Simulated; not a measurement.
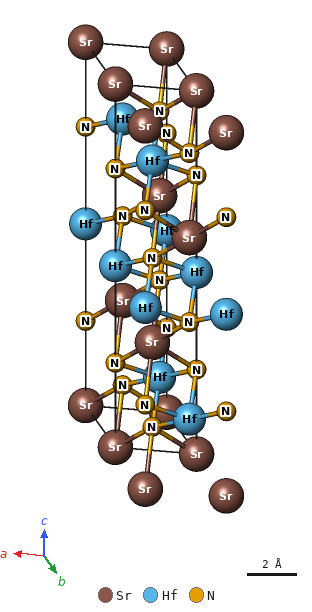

The starting point is a symmetric starting cell of SrHfN2. The picture is a ball-and-stick view of the conventional cell (3 times the calculation's cell), repeated 1 × 2 × 1 with one cell outlined, seen from a free direction. Lengths and directions refer to the drawn axes.

These are results of DFT PBE, scalar-relativistic, plane waves, PAW, not measurements. Settings: plane-wave cutoff 420 eV; k-point mesh 12 × 12 × 12; occupations gaussian; smearing width 0.05 eV; no spin polarisation.

Now this is done to it. The cell is strained by −9.4 % along c and −0.4 % across it (volume −10.1 %) and the N atoms are displaced by 0.32 Å relative to the cell: N4 0.32 Å along −c. No relaxation follows. The starting cell wasn't computed here and needn't be at equilibrium, so pressure and forces aren't due to the change alone.

Input file:
```yaml
crystal:
  lattice:
    - [1.6720188931, 0.965340558, 5.3666602158]
    - [-1.6720188931, 0.965340558, 5.3666602158]
    - [0.0, -1.930681116, 5.3666602158]
  atoms:
    - { symbol: Sr, position: [0.0, 0.0, 0.0] }
    - { symbol: Hf, position: [0.5, 0.5, 0.5] }
    - { symbol: "N", position: [0.2525324682, 0.2525324682, 0.2525324682] }
    - { symbol: "N", position: [0.7474675318, 0.7474675318, 0.7474675318] }
basis:
  ecutwfc: 420
kpoints:
  mp_grid: { grid: [12, 12, 12] }
hamiltonian:
  xc: pbe
scf:
  occupations: { method: gaussian, width: 0.05 }
output:
  forces: true
  stress: true
  eigenvalues: true
```

What is the effect?

Answer. The pressure is 22.8 GPa (not all of it need come from the change, since the unchanged cell can be under pressure at this level too). The principal stresses (compression positive) are 29.0 GPa along c and 19.7 GPa across it. The largest forces, 5.8 eV/Å, act on N3 and N4; on N3 it points along −c. The forces point straight back along the displacements (cosine −1.00). Near-neighbour distances before and after: N–Sr 2.638 → 2.328 Å, Hf–N 2.265 → 2.375 Å. The space group stays R-3m (No. 166).

The changed structure in the same view:

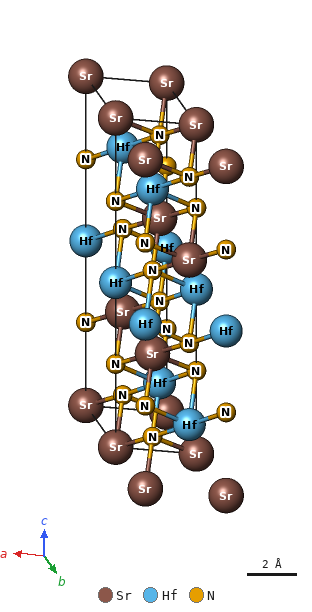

The PBE single point behind this (4 atoms in its input) took 4.5 s (wall time) on one thread (processor not recorded). The program was a development build.
